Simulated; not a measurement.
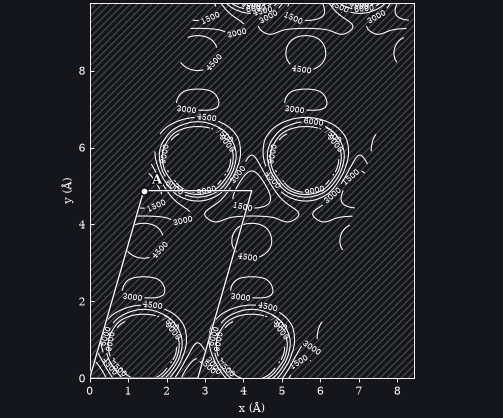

NiO2 (R-3m, No. 166; 12 atoms in the cell). Gamma surface: rigid slide across a plane, one fault a cell; the plane is (1 0 1) of the conventional cell, and the faces at the cut hold O and Ni. Places are given modulo a cell vector. The map is drawn in real space over the plane of the slide. Nothing is relaxed (rigid halves, spacing across the cut fixed). Grid: 8 × 8 points; 32 points were computed and 25 follow by symmetry. At 7 points there is no value (left out of the scan, as a rule where atoms come close). Energies are in mJ/m², from the lowest grid point. The band gap closes in part of the range. Method: DFT PBE+D3(BJ), scalar-relativistic, plane waves, PAW. Settings: cutoff 520 eV, k-mesh 10×6×3 in the order of the run's cell vectors, fermi-dirac smearing 0.05 eV, no spin polarisation.

The picture shows contour lines labelled in mJ/m² (none above 9000), the outline of one cell of the 2 × 2 shown, hatched blanks where no value was computed, the point A. Between grid points the surface is interpolated.

Question: Find the lowest pass out of the well at A.

Answer: The easiest path leads from the well at (0/8, 0/8) of the cell vectors to its copy one period on. Its highest point lies about 3100 mJ/m² above the bottom of the first well on the interpolated surface, at about (0.56, 0.87) of the cell vectors. The start is the relaxed structure and all else is held, so a fully relaxed path at this level can only be lower.

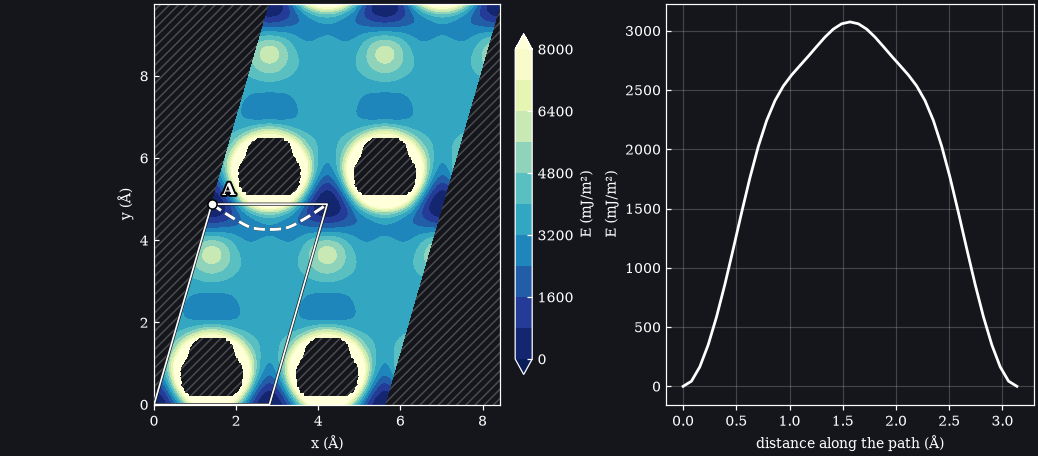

The picture shows filled contours, a line along the lowest path, the outline of one cell of the 2 × 2 shown, one colour for all values above the top of the scale, hatched blanks where no value was computed, the energy along the path at the right. Between grid points the surface is interpolated.

Run time: the run behind this (12 atoms in its input) needed 22 min of wall time on 2 threads of Intel Xeon 6975P-C (Granite Rapids). The command was `dft run input.yaml --threads 2 --pin off --max-ram 4096MiB --backend cpu --events-out ev --progress --plain --runs-dir out`. The host was shared, so the time is rough. The program was a development build.
